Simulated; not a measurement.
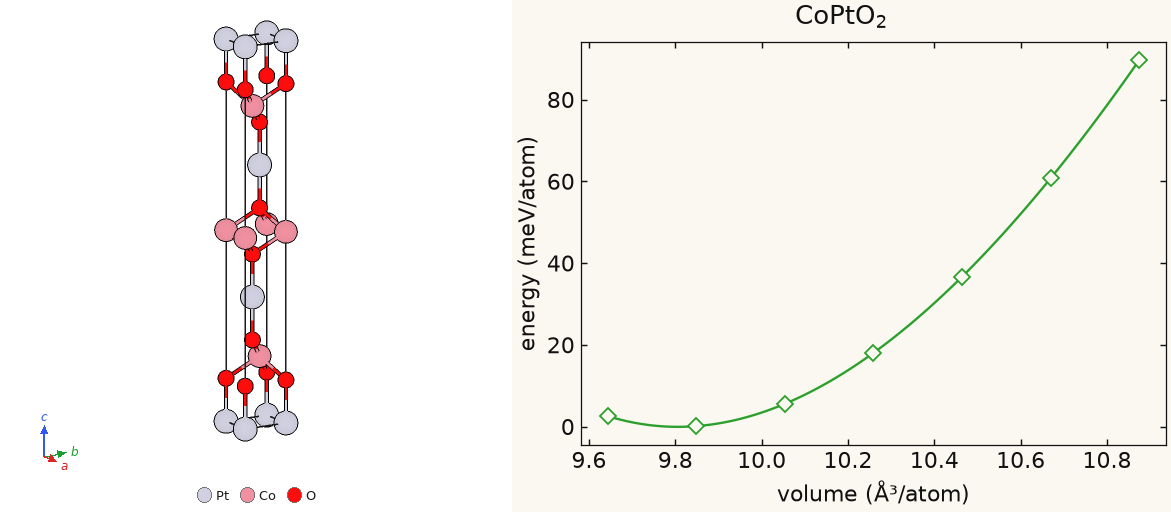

Plotted: energy against volume for CoPtO₂, space group R-3m (No. 166). The conventional cell is drawn beside the plot.

The given structure:
```xyz
4
Lattice="1.4123 0.8154 5.9394 -1.4123 0.8154 5.9394 0.0000 -1.6307 5.9394" Properties=species:S:1:pos:R:3 pbc="T T T"
Pt    0.0000    0.0000    0.0000
Co    0.0000    0.0000    8.9091
O     0.0000    0.0000    2.0000
O     0.0000    0.0000   15.8182
```

Calculation: all-electron LAPW DFT, collinear spins; energies at scaled volumes of the given cell, shape and fractions fixed, counted from the fit's minimum, third-order Birch-Murnaghan fit. Level: LDA, collinear spin.

- k mesh: 11×11×11
- occupations: Fermi–Dirac
- smearing width: 0.05 eV
- potentials: all electron LAPW, scalar relativistic
- program settings: basis error eV/atom 0.002

This calculation gives: equilibrium volume 9.81 Å³/atom and bulk modulus 303 GPa.

Now the level changes from LDA to PBEsol. Predict the effect.

The equilibrium volume rises from 9.81 to 10.07 Å³/atom (+2.7 %) and the bulk modulus falls from 303 to 276 GPa (−8.9 %).

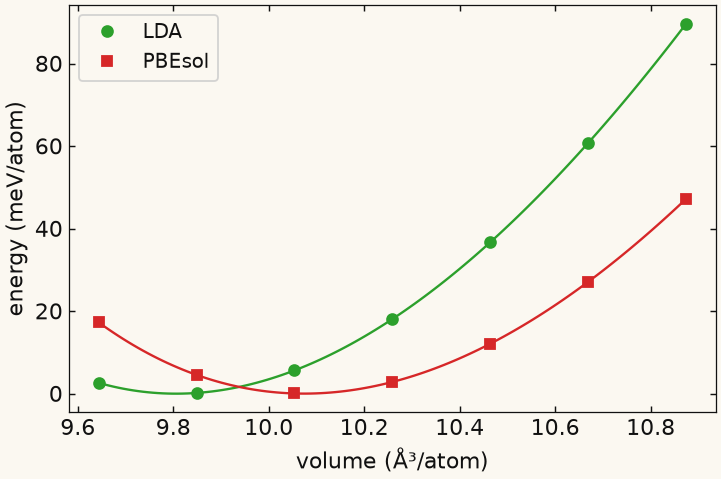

The two results together.

For both, limits of the calculation: spin-orbit coupling left out, heavy elements; the program warns: seeded moment not kept; the atomic fractions, and in a volume scan the shape, are frozen while scaling, which makes layered, chain and framework solids too stiff.

V0 and the bulk modulus come from third-order Birch–Murnaghan fits.

Wall-clock times with 4 atoms in the input: LDA equation of state, 14 min; PBEsol equation of state, 14 min. They ran on 4 threads of Intel Xeon Platinum 8375C (Ice Lake). This isn't a like-for-like benchmark. The hosts were shared, so the times are rough. The program was a development build.
